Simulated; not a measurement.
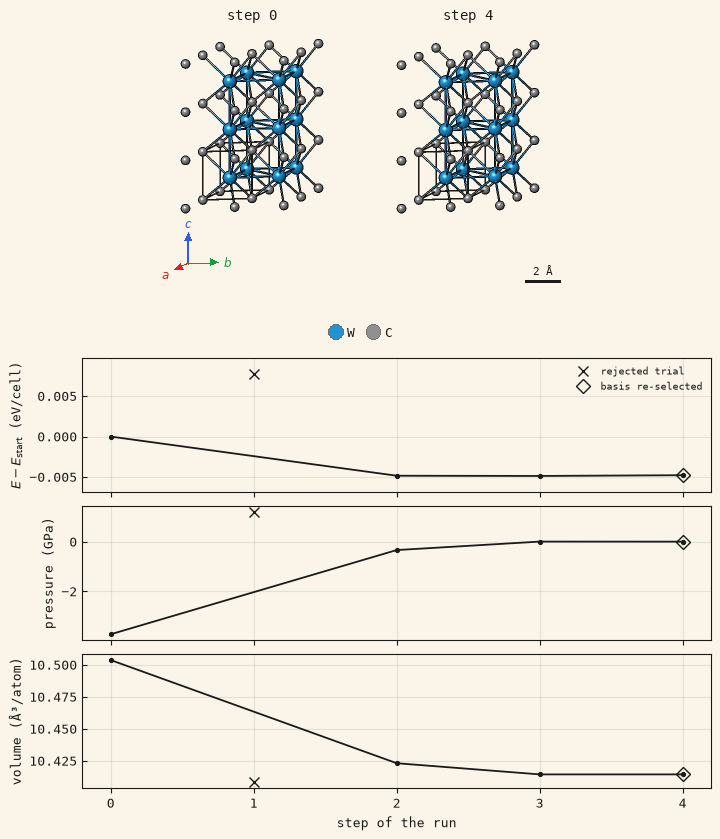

First and last geometry of a relaxation of crystalline WC (a generated structure, set up in P-6m2), with the history of the run. A ball-and-stick model of the cell of the calculation, repeated 2 × 2 × 3 with one cell outlined, seen slightly off an axis.

Case: N → C, Ta → W on all its sites, cell and atoms relaxed.

These are results of an electronic-structure code, DFT r2SCAN, scalar-relativistic, plane waves, PAW, not measurements. (plane-wave cutoff 500 eV; k-point mesh 18 × 18 × 14; occupations gaussian; smearing width 0.1 eV; no spin polarisation; cell and atoms relaxed; force threshold 0.01 eV/Å; at most 60 steps)

> Did the run converge, and what did it change?

It converged. After 2 accepted moves (4 points after the start) the energy has fallen by 4.8 meV per cell of the calculation. All forces vanish by symmetry, so only the cell relaxes. Pressure: −3.72 GPa at the start and 0.01 GPa at the end. The line search rejected the trial step at point 1 of the run, counted from 0. The SCF was repeated once at an unchanged geometry on a basis and grid sized afresh for the cell, which shifted the energy by 0.1 meV per cell of the calculation at most. No atom moves by more than 0.005 Å relative to the cell. Cell: a = b unchanged at 2.912 Å, c 2.861 → 2.836 Å (−0.9 %). Volume −0.9 %. Among the contacts that change: W–W 2.861 → 2.836 Å, C–W 2.207 → 2.199 Å. The space group stays P-6m2 (No. 187).

The r2SCAN cell relaxation behind this (2 atoms in its input) needed 68 s (wall time) on one thread of Intel Xeon Platinum 8488C (Sapphire Rapids), with a peak memory of 0.56 GiB. The command was `dft run input.yaml --threads 1 --pin off --max-ram 2560MiB --backend cpu --events-out ev --progress --plain --runs-dir out`. The host was shared, so the time is rough. The program was a development build.
